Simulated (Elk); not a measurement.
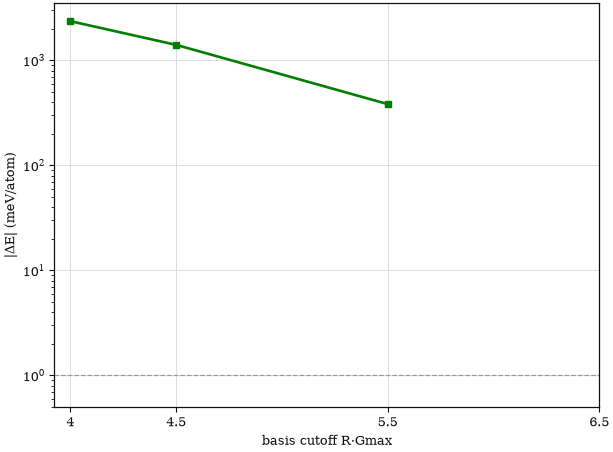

Convergence test: the basis cutoff R·Gmax is varied and all else is held.
- system: AlSb (F-43m, 2 atoms in the cell)
- method: Elk, DFT, PBE, all-electron APW+lo, Dirac cores, scalar-relativistic bands; smearing of 0.027 eV, 8×8×8 k-mesh
ΔE is the total energy less its value at the largest setting, 6.5.
Dashed lines or grey bands mark the tolerance: 1 meV/atom.

> From which setting is the total energy converged to 1 meV/atom?

The total energy at the last setting but one, 5.5, is still more than 1 meV/atom from the largest setting's value, so the scan doesn't show it converged. It is off by 2400 meV/atom at 4, 1400 meV/atom at 4.5 and 380 meV/atom at 5.5 (always above it). The smaller bases give higher energies, which fall towards the limit as the basis grows.

Time and hardware: 4 timed runs behind this (inputs of 2 atoms) needed 15 to 22 s of wall time each, on one thread of Arm Neoverse V2. Launch command: `OMP_NUM_THREADS=1 elk`. The hosts were shared with other jobs.
